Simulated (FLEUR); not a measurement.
**A series of single points on AlRh**

System: AlRh (Pm-3m, 2 atoms in the cell).
Method: Kohn-Sham DFT of a periodic cell, PBEsol, all-electron, no spin polarisation (FLEUR MaX-R8.1 (later development tree)).

The 7 runs differ only in the geometry, by an even scaling of the cell at fixed fractional positions. The structure derives from a Materials Project entry.

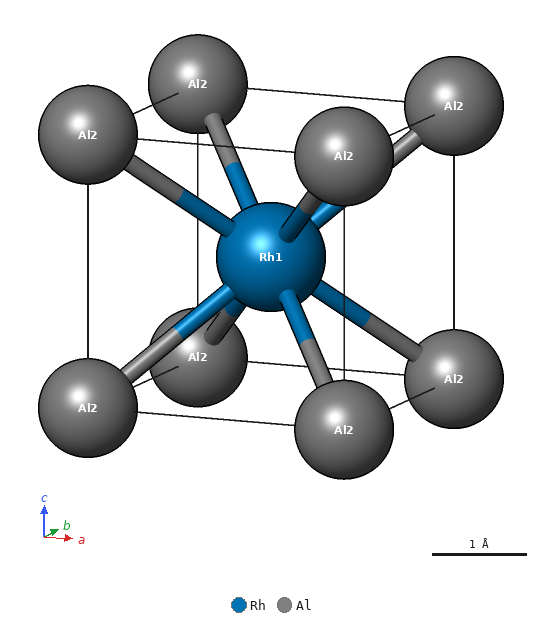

Figure 1. The structure of run 4 (ball-and-stick view of the cell of the calculation, seen slightly off an axis; atoms are numbered from 1 in the order of the input). An atom can appear more than once, as a periodic image.

## Input of run 4
```
<?xml version="1.0" encoding="UTF-8" standalone="no"?>
<fleurInput fleurInputVersion="0.39">
   <comment>
      AlRh                                                                                                
   </comment>
   <calculationSetup>
      <cutoffs Kmax="5.21" Gmax="16.2" GmaxXC="16.2" numbands="0"/>
      <scfLoop itmax="60" minDistance="0.00001" maxIterBroyd="15" imix="Anderson" alpha="0.05" precondParam="0.0" spinf="2.0" sdNocoIR="T"/>
      <coreElectrons ctail="T" frcor="F" kcrel="0" coretail_lmax="0"/>
      <xcFunctional name="PBEs" relativisticCorrections="F"/>
      <magnetism jspins="1"/>
      <soc l_soc="F" theta="0.0" phi="0.0" spav="F"/>
      <expertModes spex="0" secvar="F"/>
      <geometryOptimization l_f="T" forcealpha="1.0" forcemix="BFGS" epsdisp="0.0005" epsforce="0.0002"/>
      <ldaU l_linMix="F" mixParam="0.05" spinf="1.0"/>
   </calculationSetup>
   <cell>
      <bzIntegration valenceElectrons="28.0" mode="hist" fermiSmearingEnergy="0.00183747">
         <kPointListSelection listName="default-1"/>
         <!-- k-points included here -->
         <xi:include xmlns:xi="http://www.w3.org/2001/XInclude" href="kpts.xml"> </xi:include>
      </bzIntegration>
      <!-- symmetry operations included here -->
      <xi:include xmlns:xi="http://www.w3.org/2001/XInclude" href="sym.xml"> </xi:include>
      <bulkLattice scale="1.0">
         <bravaisMatrix>
            <row-1>    5.6263240529175995     0.0000000000000000     0.0000000000000000</row-1>
            <row-2>    0.0000000000000000     5.6263240529175995     0.0000000000000000</row-2>
            <row-3>    0.0000000000000000     0.0000000000000000     5.6263240529175995</row-3>
         </bravaisMatrix>
      </bulkLattice>
   </cell>
   <atomSpecies>
      <species name="Rhodium (Rh)" element="Rh" atomicNumber="45">
         <mtSphere radius="2.5" gridPoints="853" logIncrement="0.015"/>
         <atomicCutoffs lmax="10" lnonsphr="10"/>
         <electronConfig flipSpins="F">
            <coreConfig>(1s1/2) (2s1/2) (2p1/2) (2p3/2) (3s1/2) (3p1/2) (3p3/2) (3d3/2) (3d5/2)</coreConfig>
            <valenceConfig>(4s1/2) (4p1/2) (4p3/2) (5s1/2) (4d3/2) (4d5/2)</valenceConfig>
            <stateOccupation state="(5s1/2)" spinUp="0.500000" spinDown="0.500000"/>
            <stateOccupation state="(4d3/2)" spinUp="1.600000" spinDown="1.600000"/>
            <stateOccupation state="(4d5/2)" spinUp="2.400000" spinDown="2.400000"/>
         </electronConfig>
         <energyParameters s="5" p="5" d="4" f="4"/>
         <lo type="SCLO" l="0" n="4" eDeriv="0"/>
         <lo type="SCLO" l="1" n="4" eDeriv="0"/>
         <lo type="SCLO" l="1" n="4" eDeriv="1"/>
         <lo type="SCLO" l="2" n="4" eDeriv="2"/>
         <lo type="SCLO" l="3" n="4" eDeriv="2"/>
      </species>
      <species name="Aluminum (Al)" element="Al" atomicNumber="13">
         <mtSphere radius="1.88" gridPoints="639" logIncrement="0.018"/>
         <atomicCutoffs lmax="8" lnonsphr="8"/>
         <electronConfig flipSpins="F">
            <coreConfig>(1s1/2)</coreConfig>
            <valenceConfig>(2s1/2) (2p1/2) (2p3/2) (3s1/2) (3p1/2) (3p3/2)</valenceConfig>
            <stateOccupation state="(3p1/2)" spinUp="0.166667" spinDown="0.166667"/>
            <stateOccupation state="(3p3/2)" spinUp="0.333333" spinDown="0.333333"/>
         </electronConfig>
         <energyParameters s="3" p="3" d="3" f="4"/>
         <lo type="SCLO" l="0" n="2" eDeriv="0"/>
         <lo type="SCLO" l="1" n="2" eDeriv="0"/>
         <lo type="SCLO" l="2" n="3" eDeriv="2"/>
         <lo type="SCLO" l="3" n="4" eDeriv="2"/>
      </species>
   </atomSpecies>
   <atomGroups>
      <atomGroup species="Rhodium (Rh)">
         <relPos label="                   1">1.000/2.000 1.000/2.000 1.000/2.000</relPos>
         <force calculate="T" relaxXYZ="TTT"/>
      </atomGroup>
      <atomGroup species="Aluminum (Al)">
         <relPos label="                   2">.0000000000 .0000000000 .0000000000</relPos>
         <force calculate="T" relaxXYZ="TTT"/>
      </atomGroup>
   </atomGroups>
   <output dos="F" band="F" slice="F">
      <checks vchk="F" cdinf="F"/>
      <bandDOS minEnergy="-.5*Htr" maxEnergy="0.5*Htr" sigma="0.015" storeEVData="T"/>
      <vacuumDOS vacdos="F" integ="F" star="F" nstars="0" locx1="0.0" locy1="0.0" locx2="0.0" locy2="0.0" nstm="0" tworkf="0.0"/>
      <unfoldingBand unfoldBand="F" supercellX="1" supercellY="1" supercellZ="1"/>
      <plotting iplot="0" polar="F">
         <plot TwoD="T" vec1="  1.0  0.0  0.0" vec2="  0.0  1.0  0.0" vec3="  0.0  0.0  1.0" zero="  0.0  0.0  0.0" file="plot"/>
      </plotting>
      <chargeDensitySlicing numkpt="0" minEigenval="0.0" maxEigenval="0.0" nnne="0" pallst="F"/>
      <specialOutput eonly="F"/>
      <moessbauerParams electricFieldGradient="T" isomerShift="T" coreHyperfine="T" valenceHyperfine="T"/>
      <magneticCircularDichroism mcd="F" energyLo="-10.0" energyUp="0.0"/>
   </output>
  <!-- We include the file relax.xml here to enable relaxations (see documentation) -->
  <xi:include xmlns:xi="http://www.w3.org/2001/XInclude" href="relax.xml"> <xi:fallback/> </xi:include>
</fleurInput>
```

Command:
```bash
inpgen -f crystal.txt -profile fastHighL; fleur_MPI
```

Run 3 has the same physical settings and fractional positions; its lattice vectors (Å) are:
```
   2.957340    0.000000    0.000000
   0.000000    2.957340    0.000000
   0.000000    0.000000    2.957340
```

## Results, with one run withheld

```tsv
run	volume per atom (Å³)	free energy per atom, from the lowest run given (meV)
1	12.404	28.56
2	12.668	10.81
3	12.932	?
4	13.196	0.00
5	13.460	5.23
6	13.724	16.57
7	13.988	33.36
```

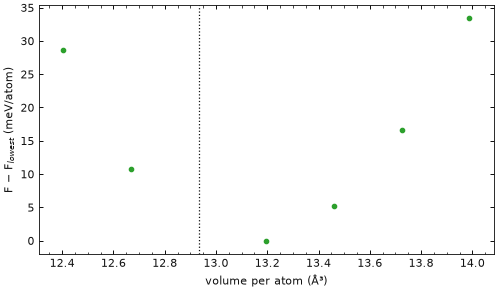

Figure 2. Free energy per atom of the runs given; the dotted line marks run 3.

Estimate the energy of run 3 from the others.

A cubic polynomial in V^(−2/3) (the Birch–Murnaghan form), fitted to the 6 runs given, misses them by under 0.01 meV per atom. With x = V^(−2/3) − 0.17886 Å⁻², it reads F = 0.20518 − 1076.3 x + 6.024e+05 x² + 9.203e+05 x³ (meV per atom). At run 3 it gives 1.59 meV per atom, and the run itself gives 1.59. The fit has its minimum at 13.122 Å³ per atom, where V d²F/dV² gives 212 GPa: the bulk modulus at this level, since symmetry fixes the shape and the positions.

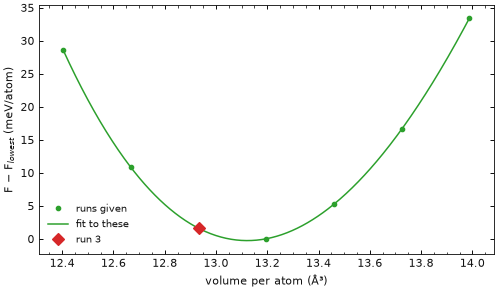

Figure 3. The fit and the withheld run.

## Output (run 3)
```
Welcome to FLEUR        (www.flapw.de)
      MaX-Release 8.1          (www.max-centre.eu)

 ========== k-point set info ==========
 Selected k-point list: default-1
 k-point list type: mesh
 9 x 9 x 9
 Number of k points: 35

 ------------Calculation Setup---------------------------
 Number of MPI-tasks      :            1
 Number of PE/node        :            1
 Number of OMP-threads    :            1
 Most efficient MPI parallelization for:
           1           5           7          35
 Additional eigenvalue parallelization possible
 Number of basis functions:          507
 Approximate size of matrices (H+S) per k-point:         0.004 GB
 --------------------------------------------------------

 Iteration:     1   Distance:      16.08044298 me/bohr^3

 Iteration:     2   Distance:      13.32011927 me/bohr^3

 Iteration:     3   Distance:       5.35524597 me/bohr^3

 Iteration:     4   Distance:       3.12037096 me/bohr^3

 Iteration:     5   Distance:       1.33591011 me/bohr^3

 Iteration:     6   Distance:       0.45177186 me/bohr^3

 Iteration:     7   Distance:       0.16475580 me/bohr^3

 Iteration:     8   Distance:       0.05407568 me/bohr^3

 Iteration:     9   Distance:       0.06134878 me/bohr^3

 Iteration:    10   Distance:       0.00339990 me/bohr^3

 Iteration:    11   Distance:       0.00424624 me/bohr^3

 Iteration:    12   Distance:       0.00085499 me/bohr^3

 Iteration:    13   Distance:       0.00005796 me/bohr^3

 Iteration:    14   Distance:       0.00005782 me/bohr^3

 Iteration:    15   Distance:       0.00000080 me/bohr^3

 ********************************************************************
 Run finished successfully
 Stop message:
   all done
 ********************************************************************
```

Wall time of the runs with 2 atoms in the input: PBEsol equation of state (6 runs), 36 to 42 s each; PBEsol single point, 60 s. They ran on one thread of Intel Xeon Platinum 8488C (Sapphire Rapids). Each time covers all that its run computed. The hosts were shared, so the times are rough.
